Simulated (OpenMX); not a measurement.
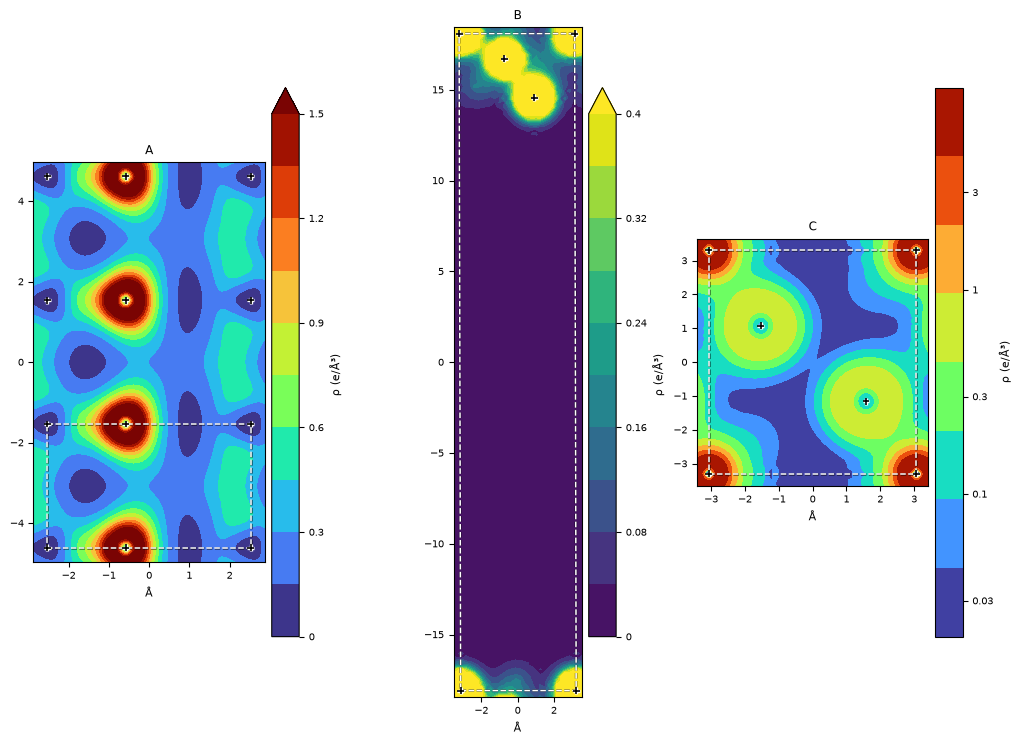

The valence charge density (pseudo) of 3 systems, each on a plane through atoms (crosses mark nuclei in the plane).

The calculation used Kohn-Sham DFT of a periodic cell, LDA, OpenMX 2013 LDA set (OpenMX 3.8.5).

System 1: SiC, the (11̄0) plane of the conventional cell. Space group P6₃mc; not relaxed (largest force 0.8 eV/Å).

```
Si C
1.0
     3.07600    0.00000    0.00000
    -1.53800    2.66389    0.00000
     0.00000    0.00000    5.04800
Si C
2 2
Direct
  0.66667 0.33333 0.50000
  0.33333 0.66667 0.00000
  0.66667 0.33333 0.88500
  0.33333 0.66667 0.38500
```

System 2: SnSe2, the (110) plane of the conventional cell. Space group P1; changed on purpose from its base cell (scf.energycutoff = 800.0; atoms moved at random by about 0.05 A); not relaxed (largest force 1.3 eV/Å); computed pressure about 3 GPa in this cell.

```yaml
crystal:
  lattice:
    - [1.90550, -3.30042, 0.00000]
    - [1.90550, 3.30042, 0.00000]
    - [0.00000, 0.00000, 6.13600]
  atoms:
    - { symbol: Sn, position: [0.01256, 0.00166, 0.99909] }
    - { symbol: Se, position: [0.32897, 0.66877, 0.75619] }
    - { symbol: Se, position: [0.67954, 0.34349, 0.24977] }
```

System 3: Te2Mo, the (010) plane of the conventional cell. Space group P2₁/m; a cell that goes back to a database of computed crystals (as listed there, or changed since), not necessarily the ambient phase.

```
CELL_PARAMETERS angstrom
6.36161 0.00000 0.00000
0.00000 3.48040 0.00000
-0.08574 0.00000 36.17589
ATOMIC_POSITIONS crystal
Te 0.42925 0.75000 0.54070
Te 0.57075 0.25000 0.45930
Te 0.92085 0.25000 0.55653
Te 0.07915 0.75000 0.44347
Mo 0.18135 0.25000 0.49747
Mo 0.81865 0.75000 0.50253
```

> Which map belongs to which system?

Panel A is system 1, SiC: the plane holds Si and C. Si–C (1.94 Å): ρ is about 0.77 e/Å³ halfway. Panel B is system 3, Te2Mo: the plane holds Te and Mo. Te–Mo (2.71 Å): ρ is about 0.42 e/Å³ halfway. Panel C is system 2, SnSe2: the plane holds Sn and Se. Sn–Se (2.61 Å): ρ is about 0.42 e/Å³ halfway.

Timing: 3 timed runs behind this took 1.7 to 4 min of wall time each, on one thread of Arm Neoverse V2 or Intel Xeon Platinum 8259CL (Skylake/Cascade Lake). Launch command of the longest: `openmx Te2Mo.dat -nt 1 > Te2Mo.std`. The hosts were shared, so the times are rough.
